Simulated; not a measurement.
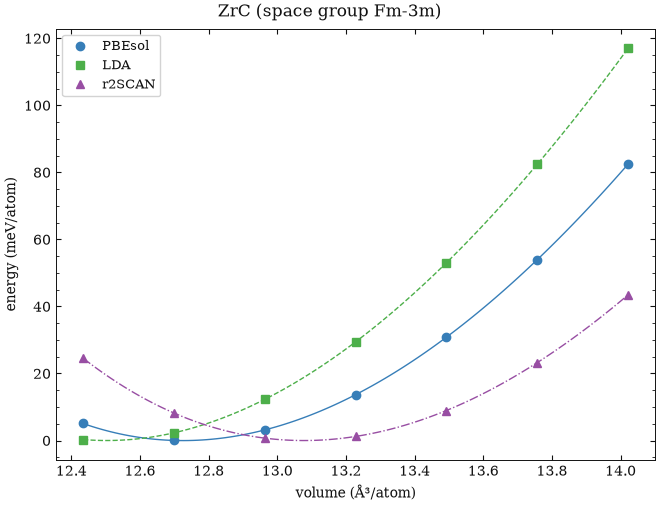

The figure shows the energy against volume, with one curve for each functional, for ZrC (space group Fm-3m).

How it was computed, with an electronic-structure code: all-electron LAPW DFT, no spin polarisation; energies at scaled volumes of the given cell, shape and fractions fixed, counted from the fit's minimum, third-order Birch-Murnaghan fit. All runs: no spin polarisation.

| setting | value |
| --- | --- |
| k mesh | 10×10×10 |
| occupations | Fermi–Dirac |
| smearing width | 0.05 eV |
| potentials | all electron LAPW, scalar relativistic |

The numbers behind the figure:

PBEsol:
```csv
volume (Å³/atom),energy (meV/atom)
12.43,5.09
12.70,0.04
12.96,3.17
13.23,13.68
13.49,30.83
13.76,53.93
14.02,82.43
```

LDA:
```csv
volume (Å³/atom),energy (meV/atom)
12.43,0
12.70,2
12.96,12
13.23,29
13.49,53
13.76,82
14.02,117
```

r2SCAN:
```csv
volume (Å³/atom),energy (meV/atom)
12.43,24.58
12.70,8.23
12.96,0.72
13.23,1.21
13.49,8.94
13.76,23.23
14.02,43.42
```

Wall-clock times with 2 atoms in the input: LDA equation of state, 75 s; PBEsol equation of state, 94 s; r2SCAN equation of state, 1.8 min. They ran on one thread of AMD EPYC 7R43 (Zen 3). Each time covers all that its run computed. The hosts were shared, and the program was a development build.
